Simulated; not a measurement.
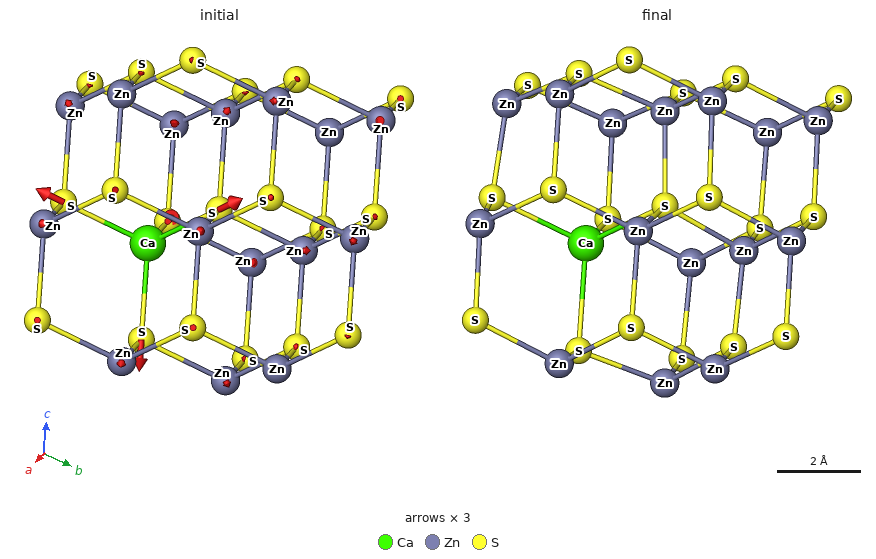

The structure of a defect cell of composition CaZn$_{15}$S$_{16}$ before (left) and after (right) a relaxation, at one scale. The red arrows give the displacements, 3 times their true length.

Style: ball-and-stick. Shown: the atoms within 5.8 Å of the atom that moves most (axes of the cell of the calculation (origin shifted)), slightly off an axis.

Computed with an electronic-structure code, DFT PBE, scalar-relativistic, plane waves, PAW. Settings: plane-wave cutoff 420 eV; k-point mesh 2 × 2 × 2; occupations gaussian; smearing width 0.02 eV; mesh shifted by (0.5, 0.5, 0.5); no spin polarisation; atoms relaxed in a fixed cell; force threshold 0.03 eV/Å; at most 40 steps.

### What changed between the two?

The largest moves, 0.27 Å, are those of S atoms. Largest moves by element: S 0.27 Å, Zn 0.06 Å. Ca stays in place. The cell stays as it was. Near-neighbour distances that change, for instance: Ca–S 2.357 → 2.623 Å, S–Zn 2.357 → 2.335 Å. Bond angles that change, for instance: S–Zn–S 109.5° → 103.6°, Ca–S–Zn 109.5° → 104.3°, Zn–S–Zn 109.5° → 114.1°. Over 2 accepted moves (3 points after the start) the energy falls by 1.499 eV per cell of the calculation. Largest force component: 1.8 eV/Å at the start, 0.026 eV/Å at the end. 1 step only repeated the SCF at the same geometry. The run took 18 s on 8 threads of Arm Neoverse V2 (shared host), peak memory 1.4 GiB.
